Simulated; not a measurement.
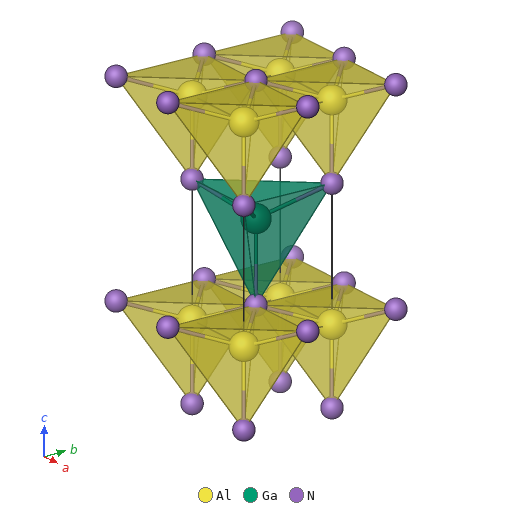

System: AlGaN₂, space group P3m1 (No. 156). The picture shows the cell.

The given structure:
```yaml
crystal:
  lattice:
    - [3.14528, 0.00000, 0.00000]
    - [-1.57264, 2.72389, 0.00000]
    - [0.00000, 0.00000, 5.09689]
  atoms:
    - { symbol: Al, position: [0.00000, 0.00000, 0.99926] }
    - { symbol: Ga, position: [0.66667, 0.33333, 0.49717] }
    - { symbol: N, position: [0.66667, 0.33333, 0.11180] }
    - { symbol: N, position: [0.00000, 0.00000, 0.62816] }
```

How it was computed, with an electronic-structure code: all atoms of one element of a crystal moved along a line, all else fixed, by plane-wave density functional theory with PAW datasets, free energies less that of the undisturbed cell; scalar-relativistic. Level: LDA, no spin polarisation.

| setting | value |
| --- | --- |
| wave cutoff | 420 eV |
| k mesh | 12×12×6 |
| occupations | Gaussian |
| smearing width | 0.05 eV |
| k shift | (0, 0, 0) (mesh steps) |
| start | as given |
| moved element | Ga |
| direction | (0, 0, 1) (Cartesian unit vector) |

What does the calculation give for the energy change against displacement? The displacement takes the values −0.200, −0.150, −0.100, −0.050, 0.000, 0.050, 0.100, 0.150, 0.175, 0.200 Å.

The energy rises on both sides of the starting structure, which is therefore the lowest of these points. The energy change is 0.4925 eV/cell at displacement −0.200 Å and 0.2996 eV/cell at 0.200 Å; the lowest computed point is at displacement 0.000 Å (0.0000 eV/cell), and no other minimum shows. The harmonic force constant k (E = k x²/2 near the start) is 19.2 eV/Å².

```
displacement (Å)  energy change (eV/cell)
          -0.200                   0.4925
          -0.150                   0.2608
          -0.100                   0.1095
          -0.050                   0.0261
           0.000                   0.0000
           0.050                   0.0220
           0.100                   0.0840
           0.150                   0.1787
           0.175                   0.2363
           0.200                   0.2996
```

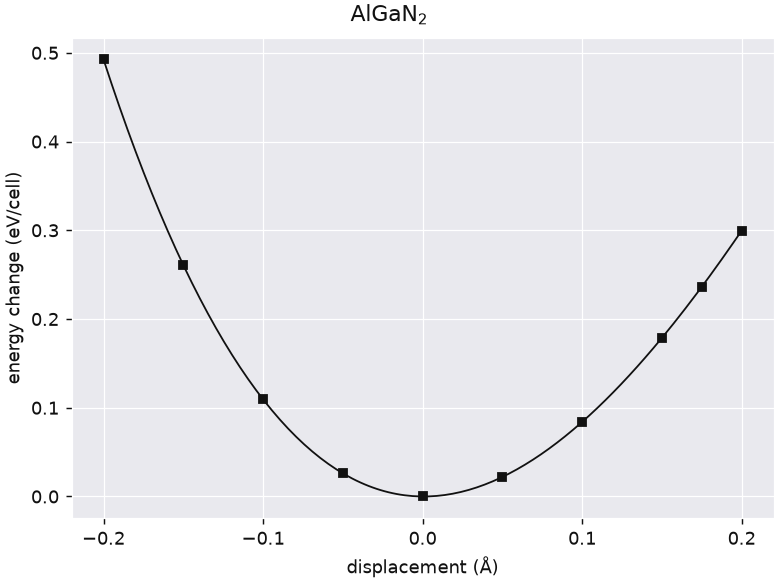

Note: reference crystal is not relaxed.

Cost: 10 of the runs behind this (LDA single point; inputs of 4 atoms) took 1.8 to 13 s of wall time each (median 7.9 s), on 1 to 2 threads of Intel Xeon 6975P-C (Granite Rapids) or Intel Xeon Platinum 8259CL (Skylake/Cascade Lake). Launch command of the longest: `dft run input.yaml --threads 1 --pin off --max-ram 2560MiB --backend cpu --events-out ev --progress --plain --runs-dir out`. The hosts were shared with other jobs. The program was a development build.
